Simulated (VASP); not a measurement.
CsClO$_{3}$

```
Cs Cl O
1.0
     6.42400    0.00000    0.00000
    -3.21200    5.56335    0.00000
     0.00000    0.00000    8.25400
Cs Cl O
3 3 9
Direct
  0.00000 0.00000 0.00000
  0.66667 0.33333 0.33333
  0.33333 0.66667 0.66667
  0.33333 0.66667 0.13187
  0.00000 0.00000 0.46520
  0.66667 0.33333 0.79853
  0.08593 0.54297 0.06457
  0.75260 0.87630 0.39790
  0.41927 0.20963 0.73123
  0.45703 0.91407 0.06457
  0.12370 0.24740 0.39790
  0.79037 0.58073 0.73123
  0.45703 0.54297 0.06457
  0.12370 0.87630 0.39790
  0.79037 0.20963 0.73123
```

Space group R3m; not relaxed (largest force 1.4 eV/Å); computed pressure about 4 GPa in this cell.

These are results of Kohn-Sham DFT of a periodic cell, revPBE with D3, VASP PAW PBE potentials, recommended (VASP), not measurements.

Question: What can the converged valence pseudo-density and electron localisation function tell about the bonding?

Answer: Cl–O (1.48 Å): the density is about 2.5 e/Å³ at the midpoint; the ELF peaks at about 0.80 between the atoms.
Cs–O (3.22 Å): ρ is about 0.09 e/Å³ halfway, with its minimum of 0.07 e/Å³ about 1.8 Å from Cs; the ELF is about 0.10 at the midpoint; an ionic contact with no shared pair.
Cs–O (3.56 Å): ρ at the midpoint is about 0.05 e/Å³; the ELF is about 0.05 at the midpoint; an ionic contact with no shared pair.

Question: Metal or insulator at this level of theory?

Answer: It is gapped, with a Kohn–Sham gap of 5.6 eV on the k-point mesh (the band edges may lie off the mesh, which would make the gap smaller).

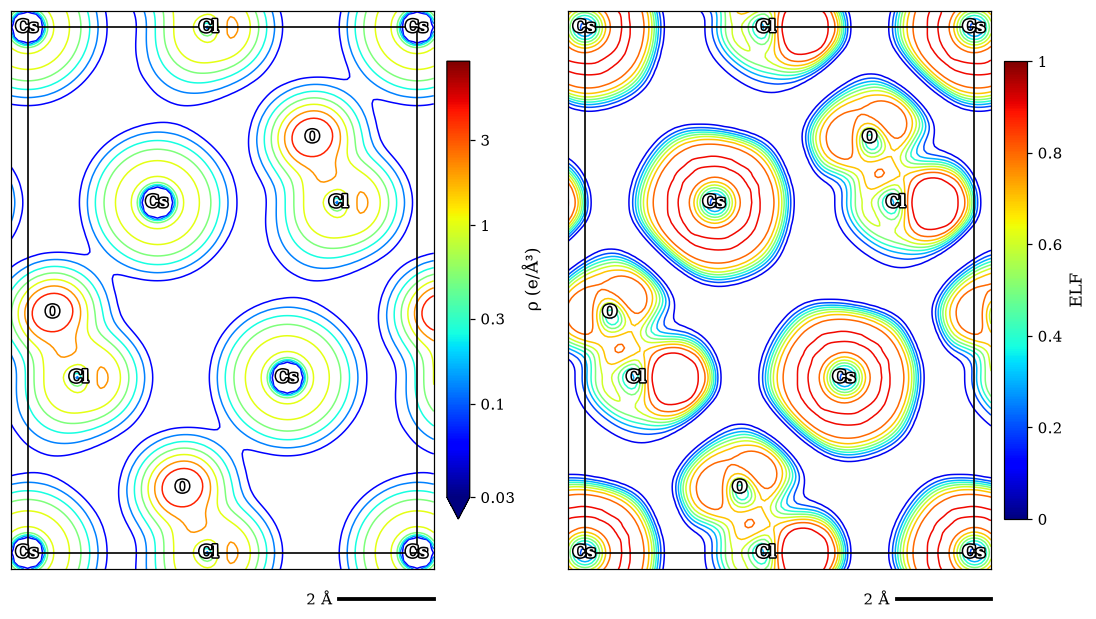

Computed valence pseudo-density and electron localisation function on the (110) plane of the conventional cell, in this order. 

The VASP run behind this (5 atoms in its input) needed 60 s of wall time on one MPI rank of Intel Xeon Platinum 8259CL (Skylake/Cascade Lake). The command was `mpirun -np 1 vasp_std > vasp.out`. The host was shared with other jobs, which can slow a run.
